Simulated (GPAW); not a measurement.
ZrN

```
CELL_PARAMETERS angstrom
4.60000 0.00000 0.00000
0.00000 4.60000 0.00000
0.00000 0.00000 4.60000
ATOMIC_POSITIONS crystal
Zr 0.50000 0.00000 0.00000
Zr 0.00000 0.50000 0.00000
Zr 0.00000 0.00000 0.50000
Zr 0.50000 0.50000 0.50000
N 0.00000 0.00000 0.00000
N 0.50000 0.50000 0.00000
N 0.50000 0.00000 0.50000
N 0.00000 0.50000 0.50000
```

Space group Fm-3m; computed pressure about −3 GPa in this cell.

Method: GPAW, GPAW Kohn-Sham DFT of a periodic cell, PBE, GPAW PAW data sets (gpaw-data 1.2.1).

In a PAW calculation such maps are meaningful between the atoms, not at the nuclei.

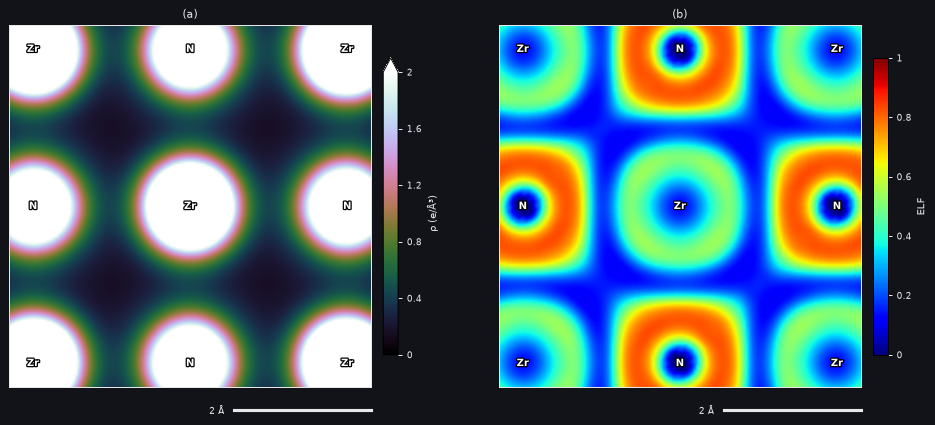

Figure 1. (a) valence charge density (pseudo); (b) ELF on the (001) plane of the conventional cell.

### Describe what can be read from this map.

The section cuts through Zr and N sites.
Zr–N (2.30 Å): the density is about 0.44 e/Å³ at the midpoint; the ELF peaks at about 0.80 in the valence shell of N, 0.6 Å from its nucleus, and drops to about 0.20 between the two atoms; no localised pair shows between them.
Between the atoms the lowest density in this plane is 0.17 e/Å³.
The features right at Zr lie inside the PAW spheres, where the map follows smoothed inner orbitals and isn't to be read closely.

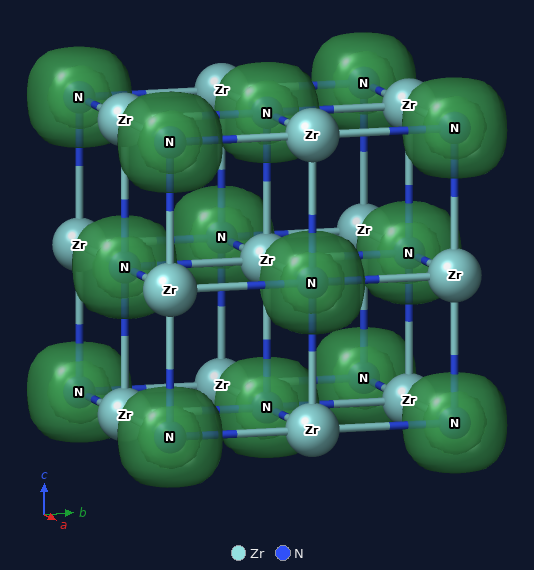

Figure 2. Isosurface of the ELF at 0.75 (green), seen slightly off an axis. Core shells and regions of very low density are left out. Sticks mark near contacts.

### Where are the electrons localised?

At this value the surface marks out four regions wrapped around N (the valence shell of each), counted in one cell of 8 atoms. Regions shared between cells count once.

Timing: the PBE single point behind this (2 atoms in its input) took 27 s on one thread of Arm Neoverse V1. The host was shared with other jobs, which can slow a run.
